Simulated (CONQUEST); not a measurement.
# Energy of TiRu along an even scaling of the cell

System: TiRu (Pm-3m, 2 atoms in the cell).
Method: Kohn-Sham DFT of a periodic cell, PBE, PseudoDojo NC PBE, no spin polarisation (CONQUEST 1.3).

The 7 runs differ only in the geometry, by an even scaling of the cell at fixed fractional positions. The structure derives from an entry of the Crystallography Open Database.

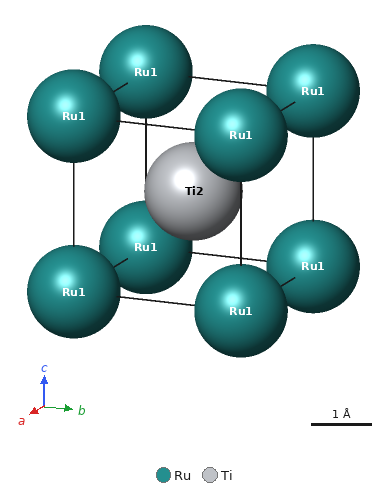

Figure 1. The structure of run 4 (spheres-only view of the cell of the calculation, seen slightly off an axis; atoms are numbered from 1 in the order of the input).

## Input of run 4
```
IO.Title TiRu
IO.Coordinates coords.dat
IO.FractionalAtomicCoords T
IO.Iprint 2
IO.Iprint_init 1
General.NumberOfSpecies 2
General.PseudopotentialType hamann
AtomMove.TypeOfRun static
AtomMove.FullStress T
Grid.PointsAlongX 32
Grid.PointsAlongY 32
Grid.PointsAlongZ 32
DM.SolutionMethod diagon
Diag.MPMesh T
Diag.GammaCentred T
Diag.MPMeshX 7
Diag.MPMeshY 7
Diag.MPMeshZ 7
Diag.kT 0.00183747
minE.SCTolerance 1e-6
SC.MaxIters 100
IO.AtomChargeOutput T
%block ChemicalSpeciesLabel
1 101.070 Ru
2 47.880 Ti
%endblock
```

Command:
```bash
Conquest
```

Lattice vectors (Å) and fractional positions of run 4:
```
   3.067000    0.000000    0.000000
   0.000000    3.067000    0.000000
   0.000000    0.000000    3.067000
Ru  0.000000  0.000000  0.000000
Ti  0.500000  0.500000  0.500000
```

Run 6 has the same physical settings and fractional positions; its lattice vectors (Å) are:
```
   3.107360    0.000000    0.000000
   0.000000    3.107360    0.000000
   0.000000    0.000000    3.107360
```

## Results, with one run withheld

| run | volume per atom (Å³) | free energy per atom, from the lowest run given (meV) | pressure (GPa) |
| --- | --- | --- | --- |
| 1 | 13.559 | 77.61 | 22.44 |
| 2 | 13.848 | 42.75 | 15.77 |
| 3 | 14.136 | 19.53 | 10.45 |
| 4 | 14.425 | 4.86 | 5.35 |
| 5 | 14.713 | 0.00 | 0.43 |
| 6 | 15.002 | ? | ? |
| 7 | 15.290 | 11.49 | −7.28 |

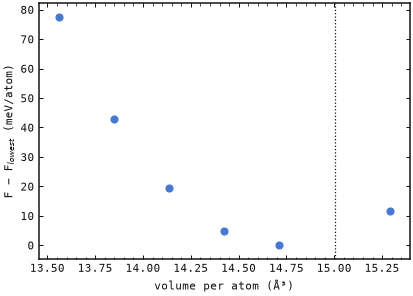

Figure 2. Free energy per atom of the runs given; the dotted line marks run 6.

What should run 6 give?

A cubic polynomial in V^(−2/3) (the Birch–Murnaghan form), fitted to the 6 runs given, misses them by at most 0.33 meV per atom. With x = V^(−2/3) − 0.16966 Å⁻², it reads F = 9.6843 + 5716.2 x + 8.2893e+05 x² + 2.1023e+06 x³ (meV per atom). At run 6 it gives 2.25 meV per atom, and the run itself gives 1.97. The slope of the fit gives a pressure −dF/dV of −3.31 GPa there, and the run prints −2.90 GPa. The two needn't agree exactly: the fit is approximate, and the printed stress is taken on a finite basis. The fit has its minimum at 14.763 Å³ per atom, where V d²F/dV² gives 215 GPa: the bulk modulus at this level, since symmetry fixes the shape and the positions.

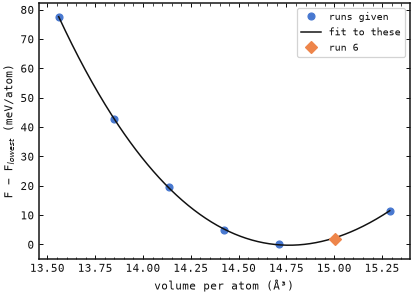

Figure 3. The fit and the withheld run.

## Some lines of the output (run 6)
```
[...]
          DFT Total Energy                 :      -160.471438019775263 Ha
          Free Energy (E-TS)               :      -160.478400503414775 Ha
          DFT Total Energy                 :      -160.463712746135911 Ha
          Free Energy (E-TS)               :      -160.476865573888460 Ha
          DFT Total Energy                 :      -160.476650275833350 Ha
          Free Energy (E-TS)               :      -160.476860714764229 Ha
          DFT Total Energy                 :      -160.476682417058896 Ha
          Free Energy (E-TS)               :      -160.476860978317461 Ha
          DFT Total Energy                 :      -160.476683292507346 Ha
          Free Energy (E-TS)               :      -160.476861340015972 Ha
          DFT Total Energy                 :      -160.476683752637939 Ha
      | Free Energy as E-TS      =      -160.476861340015972 Ha
      |* DFT total energy        =      -160.476683752637939 Ha
    force: Average pressure:     -2.89745248 GPa
```

Notes: With a small basis of atomic orbitals these values can differ much from converged plane-wave results.

Timing: 7 timed runs behind this (PBE equation of state) needed 43 to 57 s of wall time each (median 49 s), on one thread of AMD EPYC 9R45 (Zen 5). The hosts were shared, so the times are rough.
